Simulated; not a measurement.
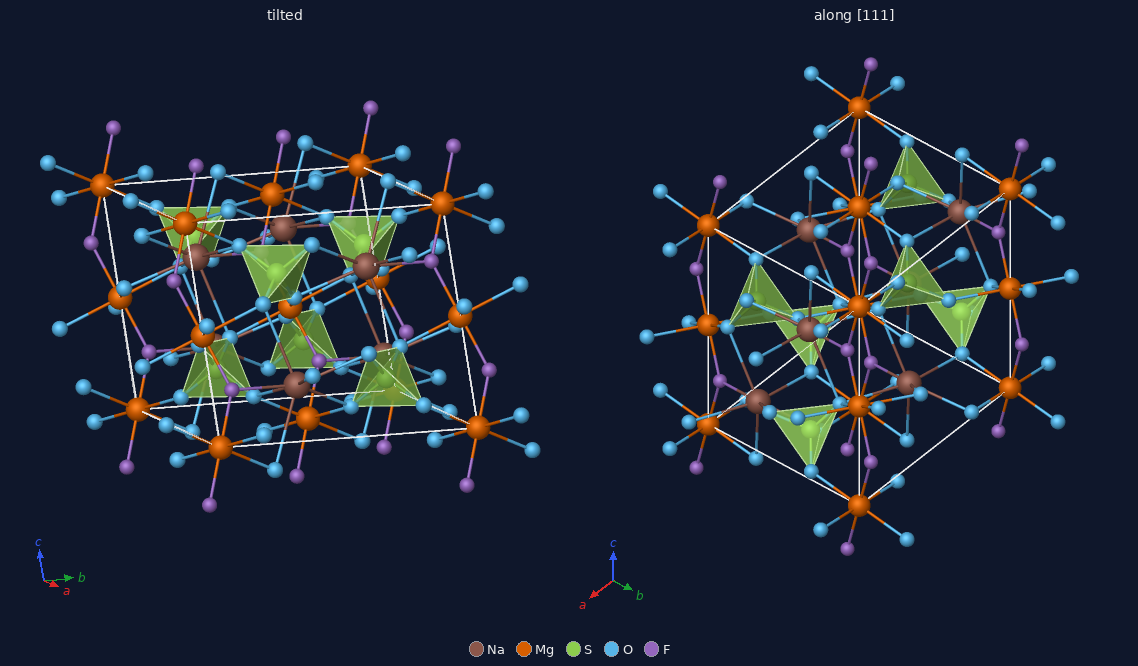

Polyhedral drawing of the structure, looking slightly off an axis and along [111]. The frame is the conventional unit cell; atoms at its boundary are shown with their periodic copies. Some atoms of the next cells are drawn as well. Cell: a = 6.773 Å, b = 8.643 Å, c = 7.187 Å, α = 90.00°, β = 113.94°, γ = 90.00°.

Characterise what is shown.

- It has the composition NaMgSO4F.
- The lattice is base-centred monoclinic and the space group C2/c (No. 15).
- Counting shared atoms by their share gives 4 Na, 4 Mg, 4 S, 16 O, 4 F, or 32 atoms.
- Counting atoms within bonding range gives coordination numbers of Na 7, Mg 6, S 4, O 3 to 4 (mean 3.5) and F 3.

Provenance: a structure listed in the Materials Project. Earlier steps of the study may have refined or changed the cell and positions. It was run through an electronic-structure code as a DFT input.

Timing: the run behind this (16 atoms in its input) took 10 s of wall time on one thread of Intel Xeon 6975P-C (Granite Rapids), with a peak memory of 0.55 GiB. The host was shared, so the time is rough. The program was a development build.
